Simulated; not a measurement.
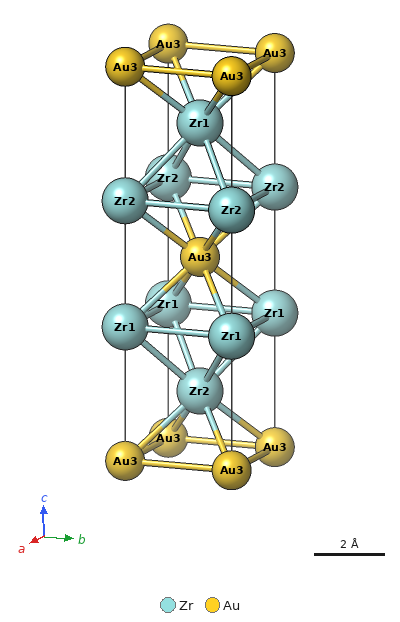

The starting structure (ball-and-stick view of the cell 2 times as large as that of the calculation, set on its symmetry axes, seen slightly off an axis; atoms are numbered from 1 in the order of the input). Near neighbours in the crystal (not all of them lie inside the picture): Zr has 4 Au at 2.98 Å and 8 Zr at 3.13 to 3.30 Å; Au has 4 Au at 3.30 Å and 8 Zr at 2.98 Å.

**Geometry relaxation, with input and output: Zr$_{2}$Au**

System: Zr$_{2}$Au (I4/mmm, 3 atoms in the cell).
Method: DFT, PBE, plane waves, PAW.

The structure derives from an entry of the Crystallography Open Database.

Input
```yaml
crystal:
  lattice:
    - [0.0, 3.296569, 0.0]
    - [3.296569, 0.0, 0.0]
    - [1.648284, 1.648284, -5.793176]
  atoms:
    - { symbol: Zr, position: [0.34, 0.34, 0.32] }
    - { symbol: Zr, position: [0.66, 0.66, 0.68] }
    - { symbol: Au, position: [0.0, 0.0, 0.0] }
  symmetry: { tolerance: 0.0003 }
kpoints:
  mp_grid: { grid: [6, 6, 6], shift: [0, 0, 0] }
magnetization:
  spin_polarized: false
scf:
  occupations: { method: fermi_dirac, width: 0.3 }
  n_extra_bands: 0
  max_iter: 80
hamiltonian:
  pseudopotentials: { kind: paw }
  xc: pbe
basis:
  ecutwfc: 420
output:
  forces: true
  stress: true
  eigenvalues: true
relax:
  max_steps: 40
  cell: {}
```

Launch command:
```bash
dft run input.yaml --threads 1 --pin off --max-ram 2560MiB --backend cpu --events-out ev --progress --plain --runs-dir out
```

Output
```
Error: inconsistent input (scf.n_extra_bands, scf.occupations.method): n_bands = 22 leaves no empty band above the 22 bands per channel that the deck's 43 electrons occupy, and the occupations search for the Fermi level (a smearing at a finite width, or tetrahedra): a level found among occupied bands alone can fill a metal as an insulator; raise scf.n_extra_bands until at least 23 bands are solved (omitted, it auto-derives to 29) (see scf.n_extra_bands in the input reference)
```

What the run reported

```csv
quantity,value
outcome,refused by the program
space group (tolerance 0.01 Å),I4/mmm (139)
hardware,"1 CPU thread, shared host"
```

What went wrong

A setting was made wrong on purpose: too few bands (`scf.n_extra_bands` and `scf.occupations`). Smearing needs empty bands above the Fermi level. The program refused the input: “inconsistent input (scf.n_extra_bands, scf.occupations.method): n_bands = 22 leaves no empty band above the 22 bands per channel that the deck's 43 electrons occupy, and the occupations search for the Fermi level (a smearing at a finite width, or tetrahedra): a level found among occupied bands alone can fill a metal as an insulator …”

Time and hardware: the run behind this (3 atoms in its input) lasted 0.12 s of wall time on one thread (processor not recorded). The program was a development build.
